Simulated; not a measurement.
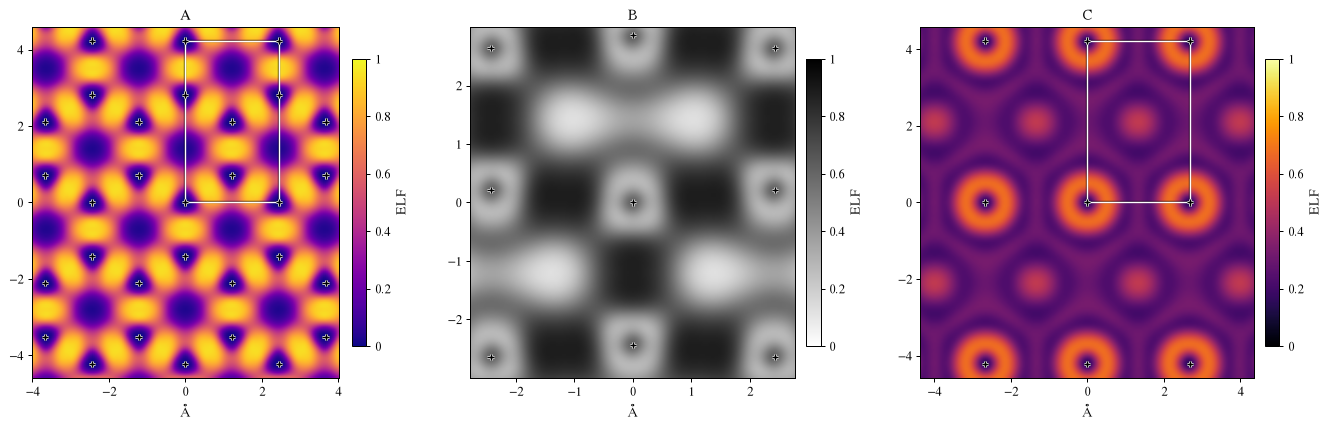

The electron localisation function of 3 systems, each on a plane through atoms (crosses mark nuclei in the plane).

The calculation used DFT LDA, scalar-relativistic, plane waves, PAW.

System 1: C, the (001) plane of the conventional cell. Space group Fmmm; a cell that goes back to a database of computed crystals (as listed there, or changed since), not necessarily the ambient phase.

```
CELL_PARAMETERS angstrom
2.44555 0.00000 0.00000
0.00000 4.23347 0.00000
0.00000 0.00000 6.73532
ATOMIC_POSITIONS crystal
C 0.50000 0.66670 0.50000
C 0.00000 0.83330 0.50000
C 0.50000 0.16670 0.00000
C 0.00000 0.33330 0.00000
C 0.00000 0.66670 0.00000
C 0.50000 0.83330 0.00000
C 0.00000 0.16670 0.50000
C 0.50000 0.33330 0.50000
```

System 2: Ru, the (010) plane of the conventional cell. Space group P6₃/mmc; a cell that goes back to a database of computed crystals (as listed there, or changed since), not necessarily the ambient phase; computed without spin polarisation.

```yaml
crystal:
  lattice:
    - [2.67389, 0.00000, 0.00000]
    - [-1.33694, 2.31565, 0.00000]
    - [0.00000, 0.00000, 4.22640]
  atoms:
    - { symbol: Ru, position: [0.33333, 0.66667, 0.25000] }
    - { symbol: Ru, position: [0.66667, 0.33333, 0.75000] }
```

System 3: Si, the (001) plane of the conventional cell. Space group Fmmm; a cell that goes back to a database of computed crystals (as listed there, or changed since), not necessarily the ambient phase.

```
Si
1.0
     4.86402    0.00000    0.00000
     0.00000    5.29471    0.00000
     0.00000    0.00000    9.17718
Si
16
Direct
  0.50000 0.22972 0.00000
  0.00000 0.72972 0.00000
  0.00000 0.22972 0.50000
  0.50000 0.72972 0.50000
  0.00000 0.27028 0.00000
  0.50000 0.77028 0.00000
  0.50000 0.27028 0.50000
  0.00000 0.77028 0.50000
  0.50000 0.00000 0.27443
  0.00000 0.50000 0.27443
  0.00000 0.00000 0.77443
  0.50000 0.50000 0.77443
  0.00000 0.00000 0.22557
  0.50000 0.50000 0.22557
  0.50000 0.00000 0.72557
  0.00000 0.50000 0.72557
```

> Which map belongs to which system?

Panel A is system 1, C: the plane holds C. C–C (1.41 Å): the ELF peaks at about 0.95 between the atoms. Panel B is system 3, Si: the plane holds Si. Si–Si (2.43 Å): the ELF peaks at about 0.90 between the atoms. Panel C is system 2, Ru: the plane holds Ru. Ru–Ru (2.67 Å): the ELF is about 0.30 at the midpoint.

Wall-clock times: LDA cell relaxation (2 atoms), 5.9 s on 4 threads; LDA single point (2 runs, 4 to 8 atoms), 22 to 49 s each on one thread. They ran on various AMD EPYC, Arm Neoverse and Intel Xeon processors. Launch command of the longest: `dft run input.yaml --threads 1 --pin off --max-ram 2560MiB --backend cpu --events-out ev --progress --plain --runs-dir out`. The times give a sense of scale, and aren't a controlled comparison. The hosts were shared, so the times are rough. The program was a development build.
